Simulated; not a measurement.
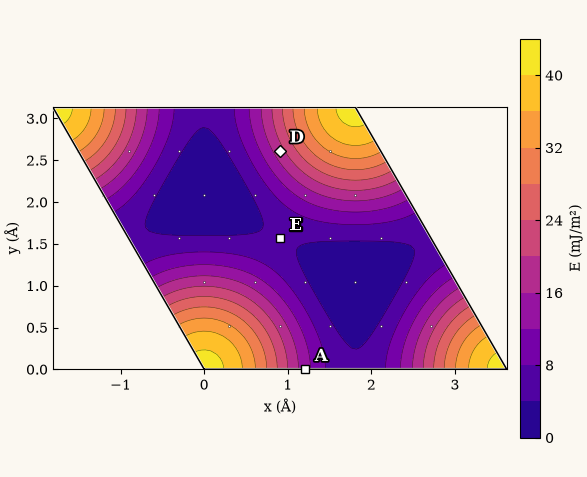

A bilayer of two HfS₂ sheets (1T type), the upper one turned by 180 degrees about the normal (6 atoms in the cell). The upper layer of a bilayer is slid over the lower one; relaxed at each slide: nothing; the origin of the map has S4 above S3; the distance between the facing planes is held at 3.44 Å. Places are given modulo a cell vector. The map is drawn in real space over the plane of the slide. The scan uses a 6 × 6 grid; 7 points were computed and 29 follow by symmetry. Energies are in mJ/m², from the lowest grid point. At a held distance the lowest stacking need not be the one that binds best once the distance relaxes. The calculation used DFT PBE+D3(BJ), scalar-relativistic, plane waves, PAW. Settings: cutoff 420 eV, k-mesh 9×9×1, gaussian smearing 0.05 eV, no spin polarisation.

In the figure: filled contours, dots at the grid points, the outline of one cell of the plane, lettered points. Between grid points the surface is interpolated.

### Is D the lowest point of the computed grid?

No. D lies 18.4 mJ/m² above the lowest grid point, which is at (2/6, 4/6) of the cell vectors.

### What kind of point is each of A, D, E: minimum, saddle, maximum or slope?

A: on a slope; D: on a slope; E: saddle point. (In these two coordinates alone; a stationary point may lie a little off the grid point.)

PAW datasets: the set soft_1.

Cost: the run behind this (6 atoms in its input) took 5.4 min of wall time on one thread of Arm Neoverse V1. Command: `dft run input.yaml --threads 1 --pin off --max-ram 3072MiB --backend cpu --events-out ev --progress --plain --runs-dir out`. The host was shared, so the time is rough. The program was a development build.
